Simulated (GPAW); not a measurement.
System: CaSe.

```cif
data_structure
_symmetry_space_group_name_H-M 'P 1'
_symmetry_Int_Tables_number 1
_cell_length_a 6.6000
_cell_length_b 6.6000
_cell_length_c 6.6000
_cell_angle_alpha 90.000
_cell_angle_beta 90.000
_cell_angle_gamma 90.000
_cell_volume 287.50
loop_
_atom_site_label
_atom_site_type_symbol
_atom_site_fract_x
_atom_site_fract_y
_atom_site_fract_z
_atom_site_occupancy
Se1 Se 0.25000 0.75000 0.25000 1
Se2 Se 0.75000 0.75000 0.75000 1
Se3 Se 0.75000 0.25000 0.25000 1
Se4 Se 0.25000 0.25000 0.75000 1
Ca1 Ca 0.50000 0.50000 0.00000 1
Ca2 Ca 0.00000 0.50000 0.50000 1
Ca3 Ca 0.00000 0.00000 0.00000 1
Ca4 Ca 0.50000 0.00000 0.50000 1
```

Space group F-43m; a cell that goes back to a database of computed crystals (as listed there, or changed since), not necessarily the ambient phase.

Method: Kohn-Sham DFT of a periodic cell, RPBE, GPAW PAW data sets (gpaw-data 1.2.1) (GPAW).

**Predict the valence pseudo-density and electron localisation function between the atoms.**

Ca–Se (2.86 Å): the density is about 0.23 e/Å³ at the midpoint, with its minimum of 0.2 e/Å³ about 1.3 Å from Ca; the ELF is about 0.45 at the midpoint (an ionic contact with no shared pair).

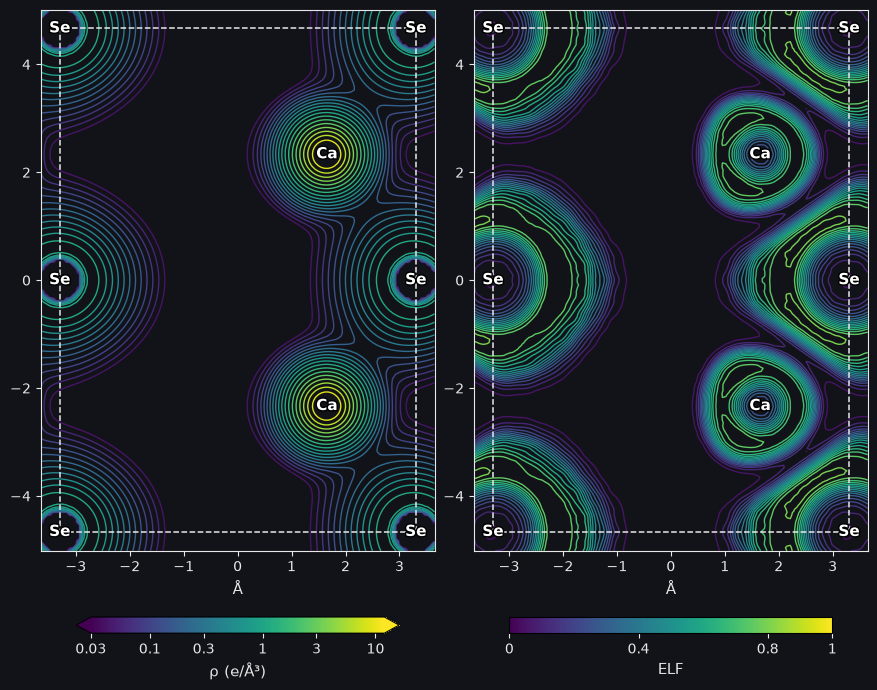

Computed valence pseudo-density and electron localisation function on the (101) plane of the conventional cell, in this order. 

In a PAW calculation such maps are meaningful between the atoms, not at the nuclei.

Time and hardware: the RPBE single point behind this (2 atoms in its input) needed 14 s on one thread of Arm Neoverse V2. The host was shared, so the time is rough.
